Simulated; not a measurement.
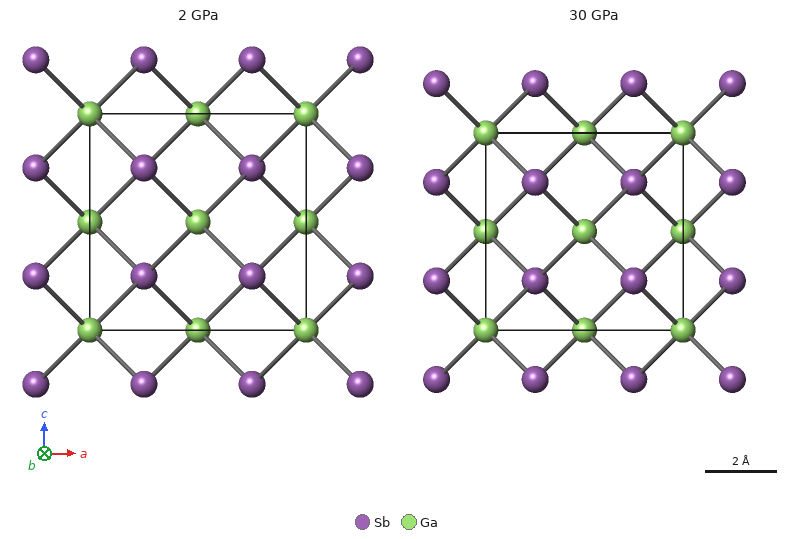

Crystalline GaSb (set up in F-43m), relaxed (cell and atoms) at several target pressures. The picture shows the first and the last member. A ball-and-stick model of the conventional cell (4 times the calculation's cell), seen along the b axis. Lengths and directions refer to the drawn axes.

Computed with an electronic-structure code: PBE, built-in PAW. Set-up: plane-wave cutoff 420 eV; k-point mesh 8 × 8 × 8; occupations fermi-dirac; smearing width 0.05 eV; no spin polarisation; cell and atoms relaxed; force threshold 0.01 eV/Å.

| pressure (GPa) | volume (Å³/atom) | a (Å) |
| --- | --- | --- |
| 2 | 28.805 | 6.131 |
| 5 | 27.393 | 6.029 |
| 10 | 25.695 | 5.902 |
| 20 | ? | ? |
| 30 | 21.846 | 5.591 |

**One row is withheld. What does the calculation give there?**

A parabola through three neighbouring rows (5, 10, 30) gives, with Lagrange weights, (−0.8000)(27.393) + (1.5000)(25.695) + (0.3000)(21.846) = 23.182 Å³/atom. The calculation gives 23.404 Å³/atom (a = 5.721 Å). The estimate is 0.222 Å³/atom too low. From the first member to the last: Ga–Sb 2.655 → 2.421 Å.

The whole series:

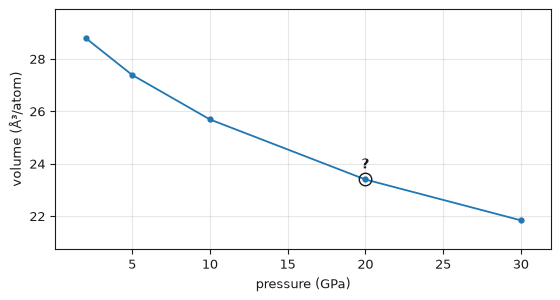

Cost: 5 timed runs behind this (PBE cell relaxation; inputs of 2 atoms) took 6.9 to 11 s of wall time each (median 8.4 s), on 2 threads of Arm Neoverse V1. Launch command: `dft run input.yaml --threads 2 --pin off --max-ram 5632MiB --backend cpu --events-out ev --progress --plain --runs-dir out`. The hosts were shared with other jobs. The program was a development build.
